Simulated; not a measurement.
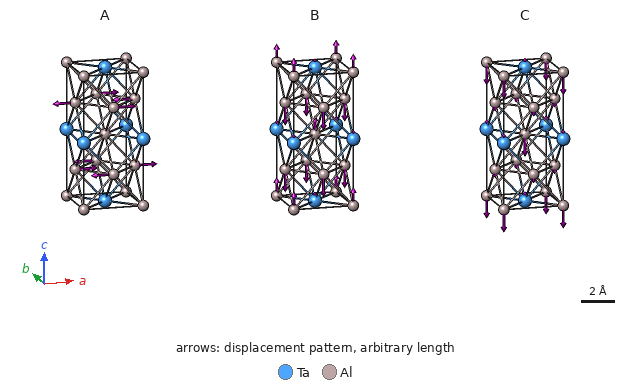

Modes of solid TaAl3 relaxed at 5 GPa, space group I4/mmm (No. 139), at the zone centre (one member of each degenerate set). Displacements are drawn as purple arrows; their common scale and sign are arbitrary. The picture is a ball-and-stick view of the conventional cell (2 times the calculation's cell), seen slightly off an axis. Lengths and directions refer to the drawn axes.

These are results of DFT PBEsol, scalar-relativistic, plane waves, PAW, not measurements.

The frequencies depend somewhat on the k-mesh and the smearing.

> Give the symmetry species and the selection rules of each.

A is E_g, Raman-active by symmetry (379 cm⁻¹). B is A₂u, infrared-active by symmetry (334 cm⁻¹). C is A₂u, infrared-active by symmetry (172 cm⁻¹). The crystal has a centre of inversion, so no mode is both. In a metal the free carriers screen the infrared response.

Cost: a run of the PBEsol phonon calculation behind this took 6.9 min (wall time) on one thread of Arm Neoverse V1, with a peak memory of 2 GiB. The host was shared, and the program was a development build.
